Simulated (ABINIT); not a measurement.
**HfPbO$_{3}$: optical-spectrum calculation (part 2 of 2)**

Continued. System: HfPbO$_{3}$ (5 atoms in the cell). Method: Kohn-Sham DFT of a periodic cell, PBEsol, PseudoDojo NC SR PBEsol v0.4.1 standard, no spin polarisation (ABINIT 10.8.3); cutoff 979.61 eV, 8×8×8 k-mesh, fixed occupations. The structure derives from a Materials Project entry.

Geometry of the input (Å; fractional positions):
```
4.1555  0.0000  0.0000
0.0000  4.1555  0.0000
0.0000  0.0000  4.1555
Pb 0.0000  0.0000  0.0000
Hf 0.5000  0.5000  0.5000
O  0.5000  0.5000  0.0000
O  0.5000  0.0000  0.5000
O  0.0000  0.5000  0.5000
```

The program's output, continued
```
--- !ResultsGS
iteration_state: {dtset: 1, }
comment   : Summary of ground state results
lattice_vectors:
- [  7.8527210,   0.0000000,   0.0000000, ]
- [  0.0000000,   7.8527210,   0.0000000, ]
- [  0.0000000,   0.0000000,   7.8527210, ]
lattice_lengths: [   7.85272,    7.85272,    7.85272, ]
lattice_angles: [ 90.000,  90.000,  90.000, ] # degrees, (23, 13, 12)
lattice_volume:   4.8423983E+02
convergence: {deltae: -3.553E-12, res2:  6.546E-14, residm:  1.366E-13, diffor: null, }
etotal    :  -1.76330379E+02
entropy   :   0.00000000E+00
fermie    :   1.74820864E-01
cartesian_stress_tensor: # hartree/bohr^3
- [  2.23486179E-04,   0.00000000E+00,   0.00000000E+00, ]
- [  0.00000000E+00,   2.23486179E-04,   0.00000000E+00, ]
- [  0.00000000E+00,   0.00000000E+00,   2.23486179E-04, ]
pressure_GPa:  -6.5752E+00
xred      :
- [  0.0000E+00,   0.0000E+00,   0.0000E+00, Pb]
- [  5.0000E-01,   5.0000E-01,   5.0000E-01, Hf]
- [  5.0000E-01,   5.0000E-01,   0.0000E+00,  O]
- [  5.0000E-01,   0.0000E+00,   5.0000E-01,  O]
- [  0.0000E+00,   5.0000E-01,   5.0000E-01,  O]
cartesian_forces: # hartree/bohr
- [ -0.00000000E+00,  -0.00000000E+00,  -0.00000000E+00, ]
- [ -0.00000000E+00,  -0.00000000E+00,  -0.00000000E+00, ]
- [ -0.00000000E+00,  -0.00000000E+00,  -0.00000000E+00, ]
- [ -0.00000000E+00,  -0.00000000E+00,  -0.00000000E+00, ]
- [ -0.00000000E+00,  -0.00000000E+00,  -0.00000000E+00, ]
force_length_stats: {min:   0.00000000E+00, max:   0.00000000E+00, mean:   0.00000000E+00, }
...

 Integrated electronic density in atomic spheres:
 ------------------------------------------------
 Atom  Sphere_radius  Integrated_density
    1        2.00000         10.04762996
    2        2.00000          8.34009822
    3        2.00000          6.17986481
    4        2.00000          6.17986481
    5        2.00000          6.17986481
================================================================================

 ----iterations are completed or convergence reached----

 Mean square residual over all n,k,spin=   46.294E-17; max=  13.662E-14
 reduced coordinates (array xred) for    5 atoms
       0.000000000000      0.000000000000      0.000000000000
       0.500000000000      0.500000000000      0.500000000000
       0.500000000000      0.500000000000      0.000000000000
       0.500000000000      0.000000000000      0.500000000000
       0.000000000000      0.500000000000      0.500000000000
 rms dE/dt=  0.0000E+00; max dE/dt=  0.0000E+00; dE/dt below (all hartree)
    1       0.000000000000      0.000000000000      0.000000000000
    2       0.000000000000      0.000000000000      0.000000000000
    3       0.000000000000      0.000000000000      0.000000000000
    4       0.000000000000      0.000000000000      0.000000000000
    5       0.000000000000      0.000000000000      0.000000000000

 cartesian coordinates (angstrom) at end:
    1      0.00000000000000     0.00000000000000     0.00000000000000
    2      2.07774050000000     2.07774050000000     2.07774050000000
    3      2.07774050000000     2.07774050000000     0.00000000000000
    4      2.07774050000000     0.00000000000000     2.07774050000000
    5      0.00000000000000     2.07774050000000     2.07774050000000

 cartesian forces (hartree/bohr) at end:
    1     -0.00000000000000    -0.00000000000000    -0.00000000000000
    2     -0.00000000000000    -0.00000000000000    -0.00000000000000
    3     -0.00000000000000    -0.00000000000000    -0.00000000000000
    4     -0.00000000000000    -0.00000000000000    -0.00000000000000
    5     -0.00000000000000    -0.00000000000000    -0.00000000000000
 frms,max,avg= 0.0000000E+00 0.0000000E+00   0.000E+00  0.000E+00  0.000E+00 h/b

 cartesian forces (eV/Angstrom) at end:
    1     -0.00000000000000    -0.00000000000000    -0.00000000000000
    2     -0.00000000000000    -0.00000000000000    -0.00000000000000
    3     -0.00000000000000    -0.00000000000000    -0.00000000000000
    4     -0.00000000000000    -0.00000000000000    -0.00000000000000
    5     -0.00000000000000    -0.00000000000000    -0.00000000000000
 frms,max,avg= 0.0000000E+00 0.0000000E+00   0.000E+00  0.000E+00  0.000E+00 e/A
 length scales=  1.889726125908  1.889726125908  1.889726125908 bohr
              =  1.000000000000  1.000000000000  1.000000000000 angstroms
 Fermi (or HOMO) energy (hartree) =   0.17482   Average Vxc (hartree)=  -0.42370
 Eigenvalues (hartree) for nkpt=  20  k points:
 kpt#   1, nband= 22, wtk=  0.01563, kpt=  0.0625  0.0625  0.0625 (reduced coord)
  -2.02310   -0.87581   -0.87580   -0.87580   -0.44337   -0.41933   -0.41933   -0.39604
  -0.39604   -0.39601   -0.39021   -0.39021   -0.05553    0.07798    0.07798    0.08233
   0.13722    0.13722    0.14263    0.15487    0.15487    0.15533
 prteigrs : prtvol=0 or 1, do not print more k-points.

--- !EnergyTerms
iteration_state     : {dtset: 1, }
comment             : Components of total free energy in Hartree
kinetic             :  8.19652257627504E+01
hartree             :  3.06733060671222E+01
xc                  : -4.63413028156968E+01
Ewald energy        : -1.27434682339648E+02
psp_core            :  7.72388723787686E+00
local_psp           : -1.03435935785862E+02
non_local_psp       : -1.94808768465455E+01
total_energy        : -1.76330378720002E+02
total_energy_eV     : -4.79819404225010E+03
band_energy         : -1.39945396137877E+01
...

 Cartesian components of stress tensor (hartree/bohr^3)
  sigma(1 1)=  2.23486179E-04  sigma(3 2)=  0.00000000E+00
  sigma(2 2)=  2.23486179E-04  sigma(3 1)=  0.00000000E+00
  sigma(3 3)=  2.23486179E-04  sigma(2 1)=  0.00000000E+00

-Cartesian components of stress tensor (GPa)         [Pressure= -6.5752E+00 GPa]
- sigma(1 1)=  6.57519041E+00  sigma(3 2)=  0.00000000E+00
- sigma(2 2)=  6.57519041E+00  sigma(3 1)=  0.00000000E+00
- sigma(3 3)=  6.57519041E+00  sigma(2 1)=  0.00000000E+00

================================================================================
== DATASET  2 ==================================================================

--- !DatasetInfo
iteration_state: {dtset: 2, }
dimensions: {natom: 5, nkpt: 20, mband: 32, nsppol: 1, nspinor: 1, nspden: 1, mpw: 5010, }
cutoff_energies: {ecut:  36.0, pawecutdg:  -1.0, }
electrons: {nelect:   4.40000000E+01, charge:   0.00000000E+00, occopt:   1.00000000E+00, tsmear:   1.00000000E-02, }
meta: {optdriver: 0, ionmov: 0, optcell: 0, iscf: -2, paral_kgb: 0, }
...

 mkfilename : getden/=0, take file _DEN from output of DATASET   1.

 Real(R)+Recip(G) space primitive vectors, cartesian coordinates (Bohr,Bohr^-1):
 R(1)=  7.8527210  0.0000000  0.0000000  G(1)=  0.1273444  0.0000000  0.0000000
 R(2)=  0.0000000  7.8527210  0.0000000  G(2)=  0.0000000  0.1273444  0.0000000
 R(3)=  0.0000000  0.0000000  7.8527210  G(3)=  0.0000000  0.0000000  0.1273444
 Unit cell volume ucvol=  4.8423983E+02 bohr^3
 Angles (23,13,12)=  9.00000000E+01  9.00000000E+01  9.00000000E+01 degrees

 getcut: wavevector=  0.0000  0.0000  0.0000  ngfft=  45  45  45
         ecut(hartree)=     36.000   => boxcut(ratio)=   2.07451
--------------------------------------------------------------------------------

================================================================================
 Non-SCF case, kpt    1 (  0.06250  0.06250  0.06250), residuals and eigenvalues=
  8.04E-13  5.33E-13  5.64E-13  3.61E-13  9.78E-13  5.15E-13  4.34E-13  6.57E-13
  3.24E-13  2.81E-13  8.30E-13  5.34E-13  2.67E-13  2.88E-13  6.42E-13  7.68E-13
  4.10E-13  6.87E-13  9.59E-13  9.75E-13  7.14E-13  7.18E-13  6.81E-13  7.25E-13
  9.96E-13  6.06E-13  5.28E-13  4.93E-13  6.06E-11  1.37E-06  1.38E-12  5.16E-05
 -2.0231E+00 -8.7581E-01 -8.7580E-01 -8.7580E-01 -4.4337E-01 -4.1933E-01
 -4.1933E-01 -3.9604E-01 -3.9604E-01 -3.9601E-01 -3.9021E-01 -3.9021E-01
 -5.5526E-02  7.7977E-02  7.7977E-02  8.2327E-02  1.3722E-01  1.3722E-01
  1.4263E-01  1.5487E-01  1.5487E-01  1.5533E-01  3.3461E-01  3.3659E-01
  3.3659E-01  3.9788E-01  4.0474E-01  4.0474E-01  4.9297E-01  4.9297E-01
  5.4159E-01  5.4184E-01
 prteigrs : prtvol=0 or 1, do not print more k-points.

--- !ResultsGS
iteration_state: {dtset: 2, }
comment   : Summary of ground state results
lattice_vectors:
- [  7.8527210,   0.0000000,   0.0000000, ]
- [  0.0000000,   7.8527210,   0.0000000, ]
- [  0.0000000,   0.0000000,   7.8527210, ]
lattice_lengths: [   7.85272,    7.85272,    7.85272, ]
lattice_angles: [ 90.000,  90.000,  90.000, ] # degrees, (23, 13, 12)
lattice_volume:   4.8423983E+02
convergence: {deltae:  0.000E+00, res2:  0.000E+00, residm:  9.977E-13, diffor:  0.000E+00, }
etotal    :  -1.76330379E+02
entropy   :   0.00000000E+00
fermie    :   1.74820864E-01
cartesian_stress_tensor: null
pressure_GPa: null
xred      :
- [  0.0000E+00,   0.0000E+00,   0.0000E+00, Pb]
- [  5.0000E-01,   5.0000E-01,   5.0000E-01, Hf]
- [  5.0000E-01,   5.0000E-01,   0.0000E+00,  O]
- [  5.0000E-01,   0.0000E+00,   5.0000E-01,  O]
- [  0.0000E+00,   5.0000E-01,   5.0000E-01,  O]
cartesian_forces: null
force_length_stats: {min: null, max: null, mean: null, }
...

 Integrated electronic density in atomic spheres:
 ------------------------------------------------
 Atom  Sphere_radius  Integrated_density
    1        2.00000         10.04762996
    2        2.00000          8.34009822
    3        2.00000          6.17986481
    4        2.00000          6.17986481
    5        2.00000          6.17986481
================================================================================

 ----iterations are completed or convergence reached----

 Mean square residual over all n,k,spin=   55.913E-14; max=  99.771E-14
 reduced coordinates (array xred) for    5 atoms
       0.000000000000      0.000000000000      0.000000000000
       0.500000000000      0.500000000000      0.500000000000
       0.500000000000      0.500000000000      0.000000000000
       0.500000000000      0.000000000000      0.500000000000
       0.000000000000      0.500000000000      0.500000000000

 cartesian coordinates (angstrom) at end:
    1      0.00000000000000     0.00000000000000     0.00000000000000
    2      2.07774050000000     2.07774050000000     2.07774050000000
    3      2.07774050000000     2.07774050000000     0.00000000000000
    4      2.07774050000000     0.00000000000000     2.07774050000000
    5      0.00000000000000     2.07774050000000     2.07774050000000
 length scales=  1.889726125908  1.889726125908  1.889726125908 bohr
              =  1.000000000000  1.000000000000  1.000000000000 angstroms
 Eigenvalues (hartree) for nkpt=  20  k points:
 kpt#   1, nband= 32, wtk=  0.01563, kpt=  0.0625  0.0625  0.0625 (reduced coord)
  -2.02310   -0.87581   -0.87580   -0.87580   -0.44337   -0.41933   -0.41933   -0.39604
  -0.39604   -0.39601   -0.39021   -0.39021   -0.05553    0.07798    0.07798    0.08233
   0.13722    0.13722    0.14263    0.15487    0.15487    0.15533    0.33461    0.33659
   0.33659    0.39788    0.40474    0.40474    0.49297    0.49297    0.54159    0.54184
 prteigrs : prtvol=0 or 1, do not print more k-points.

================================================================================
== DATASET  3 ==================================================================

--- !DatasetInfo
iteration_state: {dtset: 3, }
dimensions: {natom: 5, nkpt: 20, mband: 28, nsppol: 1, nspinor: 1, nspden: 1, mpw: 5010, }
cutoff_energies: {ecut:  36.0, pawecutdg:  -1.0, }
electrons: {nelect:   4.40000000E+01, charge:   0.00000000E+00, occopt:   1.00000000E+00, tsmear:   1.00000000E-02, }
meta: {optdriver: 8, wfk_task: 7, }
...

 mkfilename : getwfk/=0, take file _WFK from output of DATASET   2.

--------------------------------------------------------------------------------

 Computation of velocity matrix elements (DDK)

 Parameters extracted from the Abinit header:
    ecut:     36.0
    nkpt:    512
    mband:   32
    nsppol:  1
    nspinor: 1
    useylm:  0
    inclvkb: 2
    bmin: 1, bmax: 32
    Computing diagonal and off-diagonal matrix elements
    Between band index bmin: 1, bmax: 32

== END DATASET(S) ==============================================================
================================================================================

 -outvars: echo values of variables after computation  --------
            acell      1.8897261259E+00  1.8897261259E+00  1.8897261259E+00 Bohr
           etotal1    -1.7633037872E+02
           etotal3     0.0000000000E+00
            fcart1    -0.0000000000E+00 -0.0000000000E+00 -0.0000000000E+00
                      -0.0000000000E+00 -0.0000000000E+00 -0.0000000000E+00
                      -0.0000000000E+00 -0.0000000000E+00 -0.0000000000E+00
                      -0.0000000000E+00 -0.0000000000E+00 -0.0000000000E+00
                      -0.0000000000E+00 -0.0000000000E+00 -0.0000000000E+00
            fcart3     0.0000000000E+00  0.0000000000E+00  0.0000000000E+00
                       0.0000000000E+00  0.0000000000E+00  0.0000000000E+00
                       0.0000000000E+00  0.0000000000E+00  0.0000000000E+00
                       0.0000000000E+00  0.0000000000E+00  0.0000000000E+00
                       0.0000000000E+00  0.0000000000E+00  0.0000000000E+00
            rprim      4.1554810000E+00  0.0000000000E+00  0.0000000000E+00
                       0.0000000000E+00  4.1554810000E+00  0.0000000000E+00
                       0.0000000000E+00  0.0000000000E+00  4.1554810000E+00
           strten1     2.2348617948E-04  2.2348617948E-04  2.2348617948E-04
                       0.0000000000E+00  0.0000000000E+00  0.0000000000E+00
           strten3     0.0000000000E+00  0.0000000000E+00  0.0000000000E+00
                       0.0000000000E+00  0.0000000000E+00  0.0000000000E+00
           xangst      0.0000000000E+00  0.0000000000E+00  0.0000000000E+00
                       2.0777405000E+00  2.0777405000E+00  2.0777405000E+00
                       2.0777405000E+00  2.0777405000E+00  0.0000000000E+00
                       2.0777405000E+00  0.0000000000E+00  2.0777405000E+00
                       0.0000000000E+00  2.0777405000E+00  2.0777405000E+00
             xred      0.0000000000E+00  0.0000000000E+00  0.0000000000E+00
                       5.0000000000E-01  5.0000000000E-01  5.0000000000E-01
                       5.0000000000E-01  5.0000000000E-01  0.0000000000E+00
                       5.0000000000E-01  0.0000000000E+00  5.0000000000E-01
                       0.0000000000E+00  5.0000000000E-01  5.0000000000E-01
 Calculation completed.
```

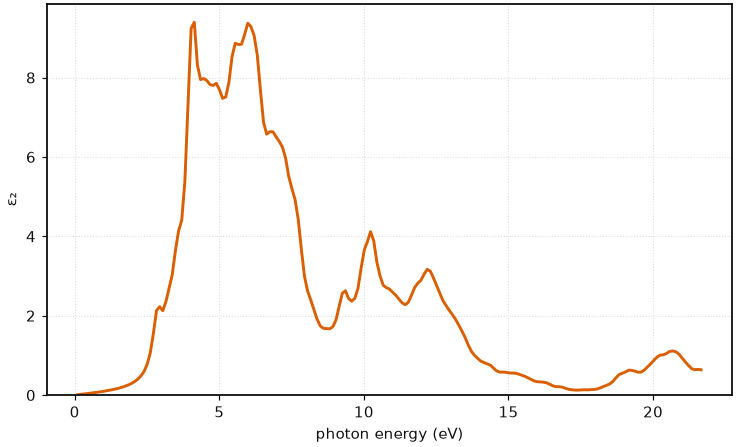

Figure 1. Imaginary part of the dielectric function (first component that the program prints). The highest peak, 9.4, lies at 4.14 eV.

Key numbers

```csv
quantity,value
outcome,converged
space group (tolerance 0.01 Å),Pm-3m (221)
electrons treated,44
free energy,−4798.1940 eV
Fermi energy,4.757 eV
pressure,−6.58 GPa
largest force (length of the vector),under 0.001 eV/Å
hardware,"1 thread of AMD EPYC (Zen 5), 32 GiB of memory available, shared host"
```

Notes

Points of doubt noted for this run: cutoff too low for stress. Spin–orbit coupling is left out, which matters for Hf and Pb. The cell is under a tension of 6.6 GPa at this level, so it is not at its volume of zero pressure.
